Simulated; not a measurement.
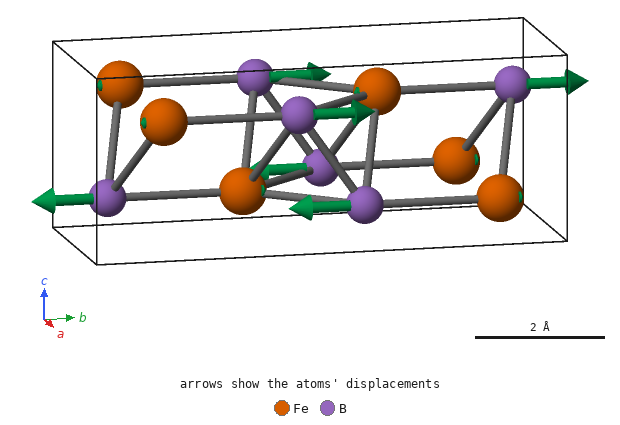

Normal modes of crystalline FeB, at the zone centre. The optical levels lie at 230, 283, 290, 484, 515, 524, 535, 632, 749 cm⁻¹. One mode is drawn. The green arrows give the relative displacements of the atoms. A ball-and-stick model of the conventional cell (2 times the calculation's cell), seen slightly off an axis. Lengths and directions refer to the drawn axes.

These are results of an electronic-structure code, DFT PBE, scalar-relativistic, plane waves, PAW, not measurements. (plane-wave cutoff 420 eV; k-point mesh 16 × 16 × 16; occupations gaussian; smearing width 0.2 eV; collinear spin)

The frequencies depend somewhat on the k-mesh and the smearing.

Question: To which level does it belong?

Answer: The level at 632 cm⁻¹. This is the A_g mode, optical level 8 of 9, counted from below, Raman-active by symmetry. All motion is along b; atoms of one kind move against one another, with no net shift of any sublattice; the kinetic energy is shared as B 97 %, Fe 3 %.

Timing: the PBE phonon run behind this took 28 min of wall time on one thread of Intel Xeon Platinum 8488C (Sapphire Rapids), with a peak memory of 1.9 GiB. The host was shared, and the program was a development build.
